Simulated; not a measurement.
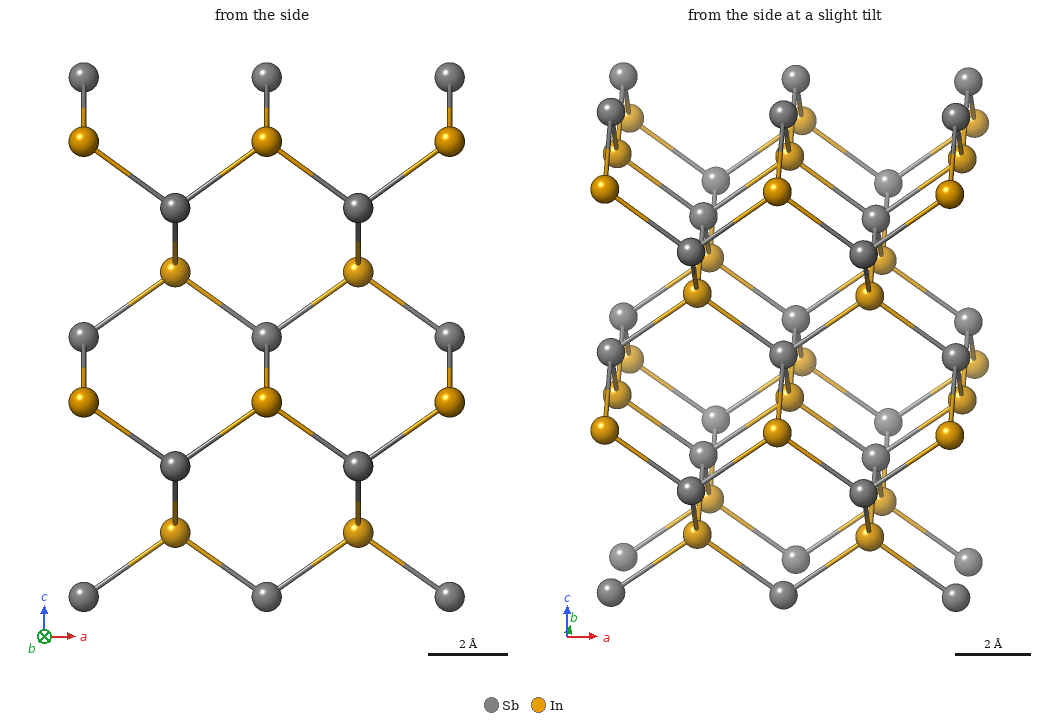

A ball-and-stick picture of a periodic slab, seen from the side and from the side at a slight tilt. The surface normal points up in side views; the vacuum is left out. 2×2 cells are drawn in the plane, with atoms at the edges repeated.

The cell holds 4 In, 5 Sb. The slab was cut from bulk InSb (F-43m).

Question: With which atoms do the two faces end?

Answer: The top face ends in Sb, the bottom face in Sb. The two faces are alike.

Question: What height do the atoms span?

Answer: About 13 Å from the lowest to the highest atom.

Question: What is the stacking of atomic planes, top to bottom?

Answer: Nine planes: Sb / In / Sb / In / Sb / In / Sb / In / Sb.

Question: What facet is shown?

Answer: (1 0 0).

Source of the structure: a structure as deposited in the Crystallography Open Database, from which, or from its relaxed cell, a slab was cut. The atoms were relaxed in a fixed cell with DFT r2SCAN, scalar-relativistic, plane waves, PAW.

The r2SCAN relaxation behind this (9 atoms in its input) needed 9.2 min of wall time on 2 threads of Intel Xeon Platinum 8259CL (Skylake/Cascade Lake), with a peak memory of 2.8 GiB. The host was shared, so the time is rough. The program was a development build.
